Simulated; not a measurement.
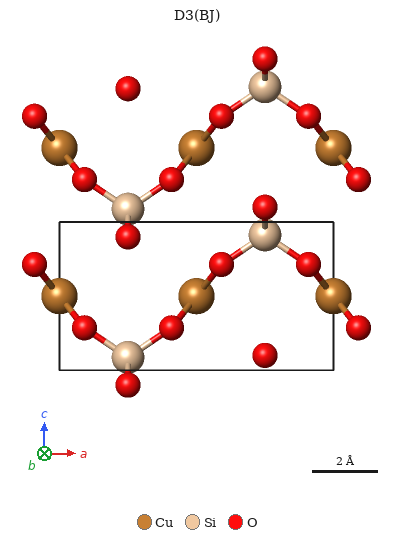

Solid CuSiO3 (set up in Pmma), relaxed (cell and atoms) with several dispersion corrections. The picture shows the result with D3(BJ). A ball-and-stick model of the cell of the calculation, repeated 1 × 1 × 2 with one cell outlined, seen along the b axis.

Computed with an electronic-structure code: PBEsol, built-in PAW. Settings: plane-wave cutoff 420 eV; k-point mesh 3 × 9 × 6; occupations fermi-dirac; smearing width 0.05 eV; no spin polarisation; cell and atoms relaxed; force threshold 0.01 eV/Å.

| dispersion correction | volume (Å³/atom) | a (Å) | b (Å) | c (Å) |
| --- | --- | --- | --- | --- |
| D3(BJ) | 11.169 | 8.509 | 2.852 | 4.603 |
| D4 | 11.307 | 8.583 | 2.854 | 4.615 |
| D3(BJ)-ATM | 11.277 | 8.565 | 2.853 | 4.615 |
| none | ? | ? | ? | ? |

Q: One row is withheld. What does the calculation give there?

A: With none the volume is the largest of the series, above D4 (11.307). The calculation gives 12.085 Å³/atom (a = 8.900 Å, b = 2.859 Å, c = 4.750 Å). In order of volume: D3(BJ) < D3(BJ)-ATM < D4 < none; the spread is 8.2 %.

Whether another phase lies lower wasn't checked.

Run times: 4 timed runs behind this (inputs of 10 atoms) took 24 to 27 s of wall time each, on 4 threads of AMD EPYC 9R45 (Zen 5). For example: PBEsol cell relaxation, 24 s; PBEsol+D4 cell relaxation, 25 s; PBEsol+D3(BJ) cell relaxation, 27 s. The times give a sense of scale, and aren't a controlled comparison. The hosts were shared with other jobs. The program was a development build.
